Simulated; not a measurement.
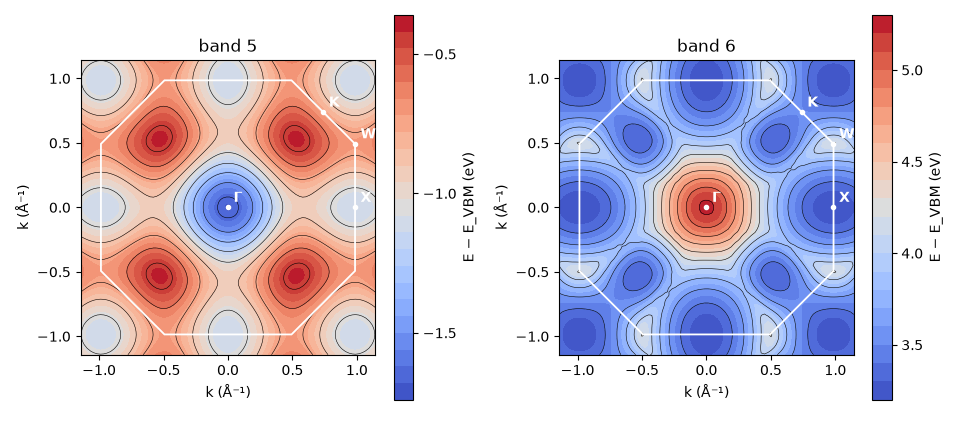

Two bands of CsH (space group Fm-3m, No. 225) over the plane through Γ, X and W: the highest mostly filled and the lowest mostly empty one.

These are results of an electronic-structure code, DFT PBE, scalar-relativistic, plane waves, PAW; levels and slopes on a dense k mesh at the converged density, not measurements. No spin polarisation. The levels come from a k mesh of 32×32×32 points. Cell and positions as given, without relaxation.

Give both levels and their distance at the named points.

Answer.
```json
{"point": "Γ", "lower band (eV)": "−1.69", "upper band (eV)": "5.24", "distance (eV)": "6.93"}
{"point": "X", "lower band (eV)": "−1.14", "upper band (eV)": "3.21", "distance (eV)": "4.35"}
{"point": "W", "lower band (eV)": "−0.71", "upper band (eV)": "4.24", "distance (eV)": "4.96"}
{"point": "K", "lower band (eV)": "−0.75", "upper band (eV)": "3.50", "distance (eV)": "4.26"}
```

Where are the band edges of the whole zone?

Answer. The valence band has four equivalent maxima at L, principal masses 0.52, 0.90 and 0.90 mₑ; the conduction band has four equivalent minima at L, principal masses 0.39, 0.51 and 0.51 mₑ. The gap is direct, 2.33 eV at this level of theory (semilocal functionals give gaps that are too small, and can reorder valleys that lie close).

Spin-orbit coupling, left out here, can change the gap, its kind, the place of the band edges and the masses, since the compound holds Cs.

The run behind this (2 atoms in its input) took 24 s (wall time) on one thread of Arm Neoverse V2, with a peak memory of 0.59 GiB. The command was `dft run input.yaml --threads 1 --pin off --max-ram 3072MiB --backend cpu --events-out ev --progress --plain --runs-dir out`. The host was shared, and the program was a development build.
